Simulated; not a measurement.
**WN2 (101): surface energy and levels**

Aim: for WN2, cut the (101) surface, relax it and get its surface energy and levels.

Program: an electronic-structure code. Level of theory: DFT PBE, scalar-relativistic, plane waves, PAW. These are calculated values, not measurements.

2 further runs of the same task are left out: 2 set aside as unsound or not needed.

### Step 1. The structure to begin with

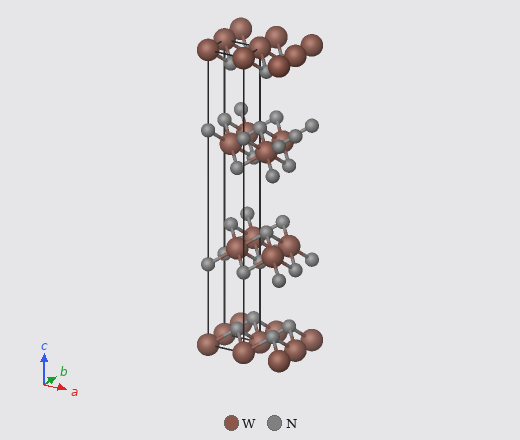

Start, viewed slightly off an axis; tungsten brown, nitrogen grey. 2×2×1 cells are drawn. Atoms on the faces are drawn again on the opposite ones. The cell drawn here is the conventional one.

Coordinates:

```
W N
1.0
     1.50890    0.87116    5.71772
    -1.50890    0.87116    5.71772
     0.00000   -1.74233    5.71772
W N
1 2
Direct
  0.00000 0.00000 0.00000
  0.27272 0.27272 0.27272
  0.72728 0.72728 0.72728
```

It is the result of an earlier relaxation at this level (volume 15.03 Å³/atom; gap on the mesh: 0.28 eV).

### Step 2. The bulk's band edges

The input, input.yaml:

```yaml
crystal:
  lattice:
    - [1.5089019626, 0.8711649544, 5.7177184011]
    - [-1.5089019626, 0.8711649544, 5.7177184011]
    - [0.0, -1.7423299086, 5.7177184011]
  atoms:
    - { symbol: W, position: [0.0, 0.0, 0.0] }
    - { symbol: "N", position: [0.2727187219, 0.2727187219, 0.2727187219] }
    - { symbol: "N", position: [0.7272812781, 0.7272812781, 0.7272812781] }
basis:
  ecutwfc: 420
kpoints:
  mp_grid: { grid: [15, 15, 15] }
  band_path: { path: [VBM, CBM], npoints: 2 }
hamiltonian:
  xc: pbe
scf:
  occupations: { method: gaussian, width: 0.02 }
output:
  forces: true
  stress: true
  eigenvalues: true
  write_density: true
  write_potential: true
  elf: true
  volumetric_format: npy
```

Command:

```sh
$ dft run input.yaml --threads 4 --pin off --max-ram 9216MiB --backend cpu --events-out ev --progress --plain --runs-dir out
```

Standard output (excerpt; [...] marks lines left out):

```text
Warning: RAYON_NUM_THREADS=4 ignored (pool sized by the plan → 4); use --threads N
[...]
Pseudopotentials: kind: paw
Pseudopotential: W, paw, valence charge 14, recommended cutoff 420 eV (normal), W.paw
Pseudopotential: N, paw, valence charge 5, recommended cutoff 420 eV (normal), N.paw
Functional definition: PBE
[...]
Crystal: 3 atoms, lattice volume = 45.096 Å³
Basis set: ecut = 420 eV, 847 PW (Γ), FFT grids on a1−a2, a2, −a2+a3, exchange–correlation on 48×80×48 points (8 copies of the dense FFT grid, shifted against one another)
Bands: 16, of which v1, the nominal top of the filled ones, is band 12 counted from 1 (11 counted from 0)
Symmetry: 12 space group operations
[...]
NSCF: frozen V_eff on 3 k-points
SCF converged after 7 iterations
Free energy (F): -11152.440511 eV
[...]
E sigma→0 (E₀):  -11152.440511 eV
Fermi energy:    8.165316 eV
[...]
--- Forces (eV/Å), atoms counted from 1 ---
  atom   1  W      0.00000000     0.00000000    -0.00000000
  atom   2  N     -0.00000000    -0.00000000    -0.00045011
  atom   3  N      0.00000000     0.00000000     0.00045011
[...]
--- Stress (GPa, compression-positive) ---
       -0.002917       0.000000      -0.000000
        0.000000      -0.002917       0.000000
       -0.000000       0.000000       0.040766
  P = ⅓ Tr σ = 0.0116 GPa (0.116 kbar)
--- Band table (eV; the first three rows and the last of 344) ---
  k-point 0: bands = ["-67.0865", "-31.2691", "-31.0814", "-31.0814", "-8.1843", "-4.6898", "2.2366", "2.2366", "2.3058", "7.1884", "7.8708", "7.8708", "8.3049", "8.3049", "11.3866", "14.8195"]
[...]
```

Wall time 6.5 s (4 threads of Arm Neoverse V1, shared host); peak memory 0.49 GiB.

It gives the reference energy and the valence top over the mean potential, needed to line up the bands later. Its energy with the smearing taken to zero: -3717.4802 eV/atom.

### Step 3. The (101) slab

Planes are indexed in the bulk's conventional cell (R-3m (No. 166)), a = 3.018 Å, b = 3.018 Å, c = 17.153 Å, α = 90.00°, β = 90.00°, γ = 120.00°.

Cut from the relaxed bulk: a (101) slab, 11.7 Å thick as cut, with 15 Å of vacuum; its outer planes are N (top) and N (bottom).

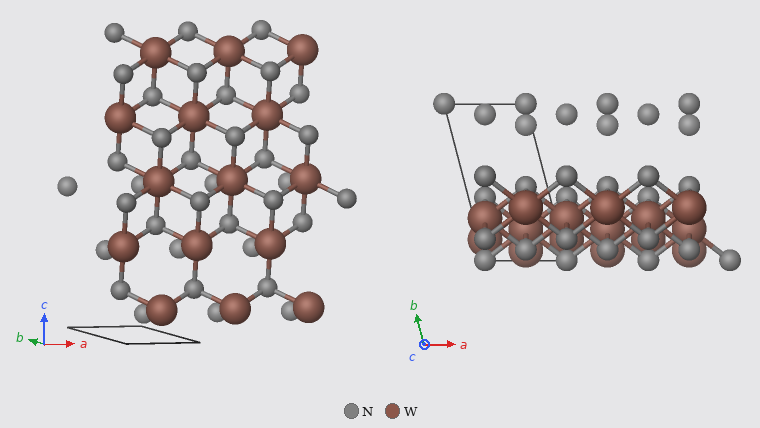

The slab as cut, seen from the side (left, normal up) and from above (right); nitrogen grey, tungsten brown. 3×1 surface cells are drawn, with atoms on the cell's edges repeated; the outline under the slab is one cell, and the vacuum is left out.

(Part 1 of 3 ends here.)
